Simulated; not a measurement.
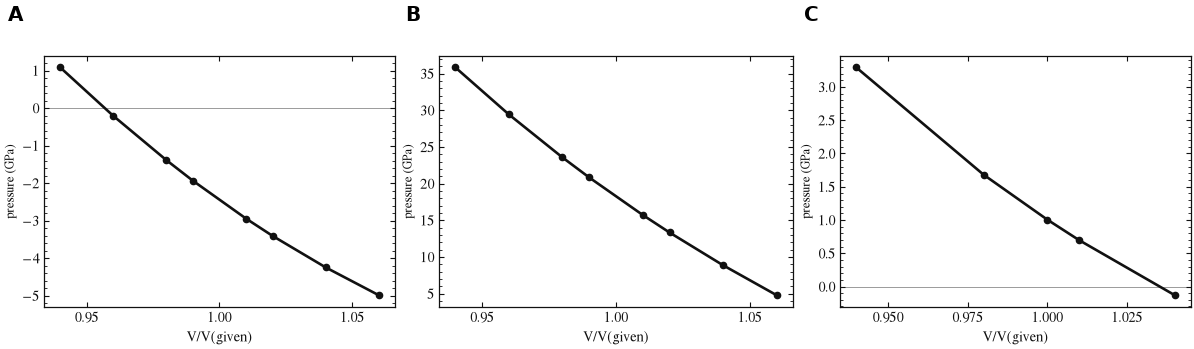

Each panel shows the pressure against V/V(given) for one of these solids: HfB, Fm-3m (No. 225), 12.3 Å³/atom; RbCl, Pm-3m (No. 221), 26.2 Å³/atom; SnSb, Fm-3m (No. 225), 28.8 Å³/atom.

Method: periodic Kohn-Sham DFT of a crystal at fixed atoms, scaled to the stated factor times the given cell; pressure positive in compression, energy less spherical unpolarised free atoms. Level: LDA.

Q: Which panel belongs to which solid?

A: A is SnSb (pressure from −4.990 GPa to 1.087 GPa); B is HfB (pressure from 4.8 GPa to 35.9 GPa); C is RbCl (pressure from −0.131 GPa to 3.295 GPa).

For HfB, limits of the calculation: PAW files made with PBE; no spin-orbit coupling on heavy atoms; the volumes run don't bracket the minimum of the energy, so any equilibrium value is extrapolated.

For RbCl, limits of the calculation: PAW files made with PBE.

For SnSb, limits of the calculation: no spin-orbit coupling on heavy atoms.

Timing: 21 timed runs behind this (inputs of 2 atoms) took 1.9 to 12 s of wall time each (median 5 s), on one thread of various Arm Neoverse and Intel Xeon processors. The hosts were shared, so the times are rough. The program was a development build.
